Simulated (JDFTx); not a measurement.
Run report: CsSnBr3, band-structure run

- system: CsSnBr3 (5 atoms in the cell)
- method: Kohn-Sham DFT of a periodic cell, PBEsol, PseudoDojo-SR-PBEsol-0.4.1-standard, no spin polarisation (JDFTx 1.7.0 (patched build))

The structure derives from a Materials Project entry.

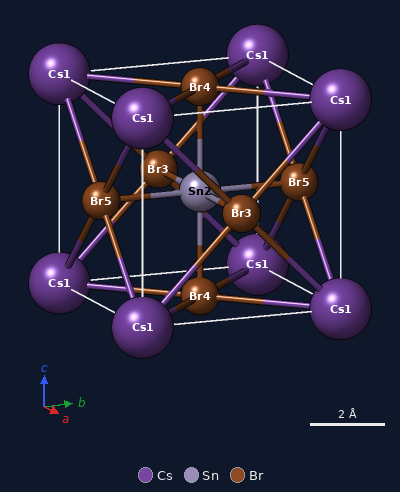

Fig. 1: The structure (ball-and-stick view of the cell of the calculation, seen slightly off an axis; atoms are numbered from 1 in the order of the input). An atom can appear more than once, as a periodic image.

The input
```
lattice Cubic 11.0341214431
coords-type Lattice
ion Cs     0.0000000000     0.0000000000     0.0000000000 1
ion Sn     0.5000000000     0.5000000000     0.5000000000 1
ion Br     0.0000000000     0.5000000000     0.5000000000 1
ion Br     0.5000000000     0.5000000000     0.0000000000 1
ion Br     0.5000000000     0.0000000000     0.5000000000 1

ion-species pseudo/Cs.upf
ion-species pseudo/Sn.upf
ion-species pseudo/Br.upf
elec-cutoff 36 288
elec-ex-corr gga-PBEsol
elec-smearing Fermi 0.0018374661
elec-n-bands 30
electronic-minimize nIterations 30 energyDiffThreshold 1e-06
davidson-band-ratio 1.3
forces-output-coords Cartesian
include path.kpoints
symmetries none
fix-electron-density run.$VAR

dump-name bands.$VAR
dump End Ecomponents EigStats BandEigs Kpoints Forces
```

File path.kpoints
```
kpoint +0.0000000000 +0.0000000000 +0.0000000000 0.020000000000
kpoint +0.0000000000 +0.0833333333 +0.0000000000 0.020000000000
kpoint +0.0000000000 +0.1666666667 +0.0000000000 0.020000000000
kpoint +0.0000000000 +0.2500000000 +0.0000000000 0.020000000000
kpoint +0.0000000000 +0.3333333333 +0.0000000000 0.020000000000
kpoint +0.0000000000 +0.4166666667 +0.0000000000 0.020000000000
kpoint +0.0000000000 +0.5000000000 +0.0000000000 0.020000000000
kpoint +0.0833333333 +0.5000000000 +0.0000000000 0.020000000000
kpoint +0.1666666667 +0.5000000000 +0.0000000000 0.020000000000
kpoint +0.2500000000 +0.5000000000 +0.0000000000 0.020000000000
kpoint +0.3333333333 +0.5000000000 +0.0000000000 0.020000000000
kpoint +0.4166666667 +0.5000000000 +0.0000000000 0.020000000000
kpoint +0.5000000000 +0.5000000000 +0.0000000000 0.020000000000
kpoint +0.4444444444 +0.4444444444 +0.0000000000 0.020000000000
kpoint +0.3888888889 +0.3888888889 +0.0000000000 0.020000000000
kpoint +0.3333333333 +0.3333333333 +0.0000000000 0.020000000000
kpoint +0.2777777778 +0.2777777778 +0.0000000000 0.020000000000
kpoint +0.2222222222 +0.2222222222 +0.0000000000 0.020000000000
kpoint +0.1666666667 +0.1666666667 +0.0000000000 0.020000000000
kpoint +0.1111111111 +0.1111111111 +0.0000000000 0.020000000000
kpoint +0.0555555556 +0.0555555556 +0.0000000000 0.020000000000
kpoint +0.0000000000 +0.0000000000 +0.0000000000 0.020000000000
kpoint +0.0454545455 +0.0454545455 +0.0454545455 0.020000000000
kpoint +0.0909090909 +0.0909090909 +0.0909090909 0.020000000000
kpoint +0.1363636364 +0.1363636364 +0.1363636364 0.020000000000
kpoint +0.1818181818 +0.1818181818 +0.1818181818 0.020000000000
kpoint +0.2272727273 +0.2272727273 +0.2272727273 0.020000000000
kpoint +0.2727272727 +0.2727272727 +0.2727272727 0.020000000000
kpoint +0.3181818182 +0.3181818182 +0.3181818182 0.020000000000
kpoint +0.3636363636 +0.3636363636 +0.3636363636 0.020000000000
kpoint +0.4090909091 +0.4090909091 +0.4090909091 0.020000000000
kpoint +0.4545454545 +0.4545454545 +0.4545454545 0.020000000000
kpoint +0.5000000000 +0.5000000000 +0.5000000000 0.020000000000
kpoint +0.4500000000 +0.5000000000 +0.4500000000 0.020000000000
kpoint +0.4000000000 +0.5000000000 +0.4000000000 0.020000000000
kpoint +0.3500000000 +0.5000000000 +0.3500000000 0.020000000000
kpoint +0.3000000000 +0.5000000000 +0.3000000000 0.020000000000
kpoint +0.2500000000 +0.5000000000 +0.2500000000 0.020000000000
kpoint +0.2000000000 +0.5000000000 +0.2000000000 0.020000000000
kpoint +0.1500000000 +0.5000000000 +0.1500000000 0.020000000000
kpoint +0.1000000000 +0.5000000000 +0.1000000000 0.020000000000
kpoint +0.0500000000 +0.5000000000 +0.0500000000 0.020000000000
kpoint +0.0000000000 +0.5000000000 +0.0000000000 0.020000000000
kpoint +0.5000000000 +0.5000000000 +0.0000000000 0.020000000000
kpoint +0.5000000000 +0.5000000000 +0.0833333333 0.020000000000
kpoint +0.5000000000 +0.5000000000 +0.1666666667 0.020000000000
kpoint +0.5000000000 +0.5000000000 +0.2500000000 0.020000000000
kpoint +0.5000000000 +0.5000000000 +0.3333333333 0.020000000000
kpoint +0.5000000000 +0.5000000000 +0.4166666667 0.020000000000
kpoint +0.5000000000 +0.5000000000 +0.5000000000 0.020000000000
```

Hardware: 2 threads of Arm Neoverse V2, 128 GiB of memory available, shared host.

Launched with:
```bash
jdftx -c 2 -i bands.in -o bands.out
```

Output
```
*************** JDFTx 1.7.0 (patched build) ***************

Input parsed successfully to the following command list (including defaults):
[... the input with its defaults ...]

---------- Initializing the Grid ----------
R =
[      11.0341            0            0  ]
[            0      11.0341            0  ]
[            0            0      11.0341  ]
unit cell volume = 1343.42
G =
[   0.569432          0          0  ]
[          0   0.569432          0  ]
[          0          0   0.569432  ]
Minimum fftbox size, Smin = [  88  88  88  ]
Chosen fftbox size, S = [  90  90  90  ]

---------- Initializing tighter grid for wavefunction operations ----------
R =
[      11.0341            0            0  ]
[            0      11.0341            0  ]
[            0            0      11.0341  ]
unit cell volume = 1343.42
G =
[   0.569432          0          0  ]
[          0   0.569432          0  ]
[          0          0   0.569432  ]
Minimum fftbox size, Smin = [  60  60  60  ]
Chosen fftbox size, S = [  60  60  60  ]

---------- Exchange Correlation functional ----------
Initalized PBEsol GGA exchange.
Initalized PBEsol GGA correlation.

---------- Setting up pseudopotentials ----------
Width of ionic core gaussian charges (only for fluid interactions / plotting) set to 0

Reading pseudopotential file 'pseudo/Cs.upf':
  'Cs' pseudopotential, 'PBESOL' functional
  Generated using ONCVPSP code by D. R. Hamann
  9 valence electrons, 3 orbitals, 8 projectors, 1001 radial grid points, with lMax = 3
    5S    l: 0   occupation:  2.0   eigenvalue: -0.984456
    5P    l: 1   occupation:  6.0   eigenvalue: -0.497784
    6S    l: 0   occupation:  1.0   eigenvalue: -0.076577
  WARNING: large normalization error in atomic orbital 2s (integral: 0.963582).
  Core radius for overlap checks: 2.04 bohrs.

Reading pseudopotential file 'pseudo/Sn.upf':
  'Sn' pseudopotential, 'PBESOL' functional
  Generated using ONCVPSP code by D. R. Hamann
  14 valence electrons, 3 orbitals, 6 projectors, 1001 radial grid points, with lMax = 2
    4D    l: 2   occupation: 10.0   eigenvalue: -0.947846
    5S    l: 0   occupation:  2.0   eigenvalue: -0.389375
    5P    l: 1   occupation:  2.0   eigenvalue: -0.136297
  Core radius for overlap checks: 2.33 bohrs.

Reading pseudopotential file 'pseudo/Br.upf':
  'Br' pseudopotential, 'PBESOL' functional
  Generated using ONCVPSP code by D. R. Hamann
  7 valence electrons, 2 orbitals, 6 projectors, 1001 radial grid points, with lMax = 2
    4S    l: 0   occupation:  2.0   eigenvalue: -0.739906
    4P    l: 1   occupation:  5.0   eigenvalue: -0.288675
  Core radius for overlap checks: 1.88 bohrs.

Initialized 3 species with 5 total atoms.

Folded 50 k-points by 1x1x1 to 50 k-points.

---------- Setting up k-points, bands, fillings ----------
No reducable k-points.
Computing the number of bands and number of electrons
Calculating initial fillings.
nElectrons:  44.000000   nBands: 30   nStates: 50

----- Setting up reduced wavefunction bases (one per k-point) -----
average nbasis = 13855.420 , ideal nbasis = 13859.930

---------- Setting up ewald sum ----------
Optimum gaussian width for ewald sums = 3.366300 bohr.
Real space sum over 729 unit cells with max indices [  4  4  4  ]
Reciprocal space sum over 2197 terms with max indices [  6  6  6  ]

---------- Allocating electronic variables ----------
Reading n from file 'run.n' ... done
Initializing wave functions:  linear combination of atomic orbitals
Note: number of bands (30) exceeds available atomic orbitals (26)

----------- Band structure minimization -------------
Minimization will be done independently for each quantum number.

---- Minimization of quantum number:     0  [ +0.0000000 +0.0000000 +0.0000000 ]  0.040000000 ----
BandDavidson: Iter:   0  Eband: -0.064259317169143
BandDavidson: Iter:   1  Eband: -0.097954575200369  dEband: -3.369526e-02
BandDavidson: Iter:   2  Eband: -0.111121566047297  dEband: -1.316699e-02
BandDavidson: Iter:   3  Eband: -0.116032023495124  dEband: -4.910457e-03
[... 892 lines of inner loops ...]
BandDavidson: Iter:  15  Eband: -0.121048903685445  dEband: -1.064564e-06
BandDavidson: Iter:  16  Eband: -0.121049585297248  dEband: -6.816118e-07
BandDavidson: Converged (dEband<1.000000e-06)
	FillingsUpdate:  mu: +0.168808688  nElectrons: 44.000000
WARNING: these k-points are no uniform mesh, so that mu and the fillings of partly filled bands are only those of these points: take mu from the calculation that made the density or potential.

Dumping 'bands.eigStats' ...
	eMin: -0.654739 at state 0 ( [ +0.000000 +0.000000 +0.000000 ] spin 0 )
	HOMO: +0.163565 at state 32 ( [ +0.500000 +0.500000 +0.500000 ] spin 0 )
	mu  : +0.168809
	LUMO: +0.176687 at state 49 ( [ +0.500000 +0.500000 +0.500000 ] spin 0 )
	eMax: +0.372358 at state 49 ( [ +0.500000 +0.500000 +0.500000 ] spin 0 )
	HOMO-LUMO gap: +0.013122
	Optical gap  : +0.013122 at state 32 ( [ +0.500000 +0.500000 +0.500000 ] spin 0 )
Done!
```

Key numbers

| quantity | value |
| --- | --- |
| outcome | converged |
| space group (tolerance 0.01 Å) | Pm-3m (221) |
| electrons treated | 44 |
| gap on the band path | 0.36 eV |
| wall time | 2.5 min (CPU time 4.7 min) |
| peak memory | 0.47 GiB |

Remarks

Notes on the run: WARNING: large normalization error in atomic orbital 2s (integral: 0.963582). Points of doubt noted for this run: coarse mesh. The k-point mesh is coarse for a cell of this size, so the results may not be converged.
